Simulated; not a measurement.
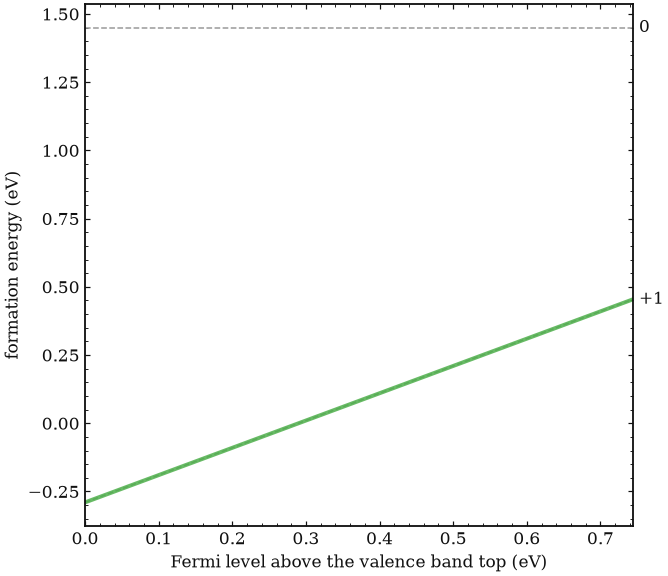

Caption: Formation energy of each charge state against the Fermi level for interstitial (added Na) in ZnO. The thick line follows the lowest charge state; the axis spans the host's computed gap.

Charge +1 is the lowest at every Fermi level in the gap, so no transition level lies inside it. The lowest state is +1 at the valence band top, +1 at mid-gap and +1 at the conduction band bottom, 0.74 eV higher. With the Fermi level at mid-gap the formation energy is 0.1 eV against the elements' standard states.

How it was computed, with an electronic-structure code: charge states of a point defect in a periodic supercell, each relaxed, energies over the elements' standard states with the Fermi level at the host's valence band top, point-charge and potential alignment terms added, no band filling term, levels over that top; plane waves with PAW datasets; energies extrapolated to zero smearing. Level: PBE, allowed.

- host atoms in supercell: 48
- wave cutoff: 420 eV
- k mesh: 2×2×2
- occupations: Gaussian
- smearing width: 0.01 eV
- k shift: (0.5, 0.5, 0.5) (mesh steps)
- start displacement: 0 Å
- defect kind: interstitial
- removed element: none
- added element: Na
- defect place: (0, 0, 0.2083) (fraction of the host cell vector)
- host gap: 0.744 eV
- static dielectric xx yy zz: (10.55, 10.55, 11.59)

Cell as given: a = 3.279 Å, b = 3.279 Å, c = 5.293 Å, α = 90.00°, β = 90.00°, γ = 120.00°; 4 atoms.

Caveats: charged cell in a neutralising background; coarse k mesh; fractional moment from partly filled bands; narrow smearing for a metal; small supercell; symmetry that the supercell leaves at the site kept.

Wall times: PBE single point (48 atoms), 22 s; PBE relaxation (2 runs, 49 atoms), 80 s to 4.8 min each. They ran on 4 threads of Arm Neoverse V1. Launch command: `dft run input.yaml --threads 4 --pin off --max-ram 6144MiB --backend cpu --events-out ev --progress --plain --runs-dir out`. The times give a sense of scale, and aren't a controlled comparison. The machines were shared, and the program was a development build.
